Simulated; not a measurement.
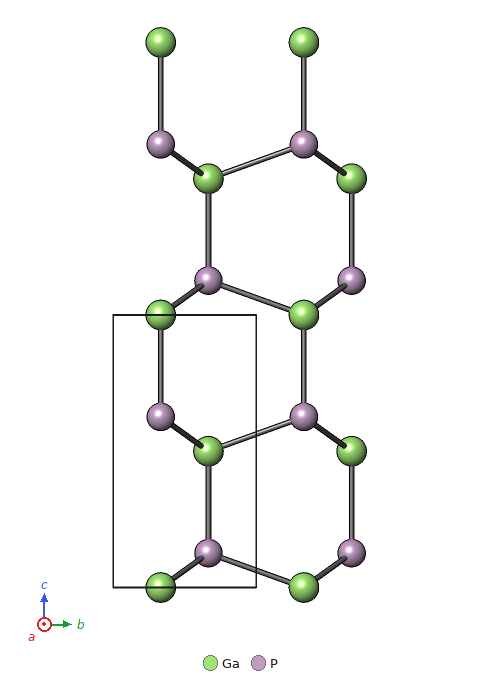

The picture looks along a close-packed row of the hexagonal mesh; c points upwards. Every atom sits on one of the three columns of the mesh; call them A, B, C in the order in which they first turn up. The sequence starts with the first layer at or above the cell's origin.

System GaP (space group P6_3mc, No. 186); source of the atomic positions: the input geometry of an electronic-structure calculation (not necessarily at equilibrium).

> Give the sequence of layers in one repeat, with element and column.

Ga(A) – P(B) – Ga(B) – P(A) (four layers in 6.33 Å).

> How are the P layers alone stacked?

P layers alone: BA, the hexagonal close-packed type.

> Which positions between or in the P layers do the other atoms fill?

Ga: two tetrahedral sites (per hexagonal cell).

> What short polytype symbol fits?

Polytype symbol 2H, the symbol of a tetrahedral polytype (number of double layers in the repeat and lattice).

Heights of the layers:

| layer | atoms (column) | height (Å) | to next (Å) |
| --- | --- | --- | --- |
| 1 | Ga(A) | 0.00 | 0.80 |
| 2 | P(B) | 0.80 | 2.37 |
| 3 | Ga(B) | 3.17 | 0.80 |
| 4 | P(A) | 3.96 | 2.37 |

Run time: the PBE single point behind this (16 atoms in its input) took 1.8 s of wall time on 4 threads (processor not recorded). Command: `dft run input.yaml --threads 4 --pin off --max-ram 5120MiB --backend cpu --events-out ev --progress --plain --runs-dir out`. The program was a development build.
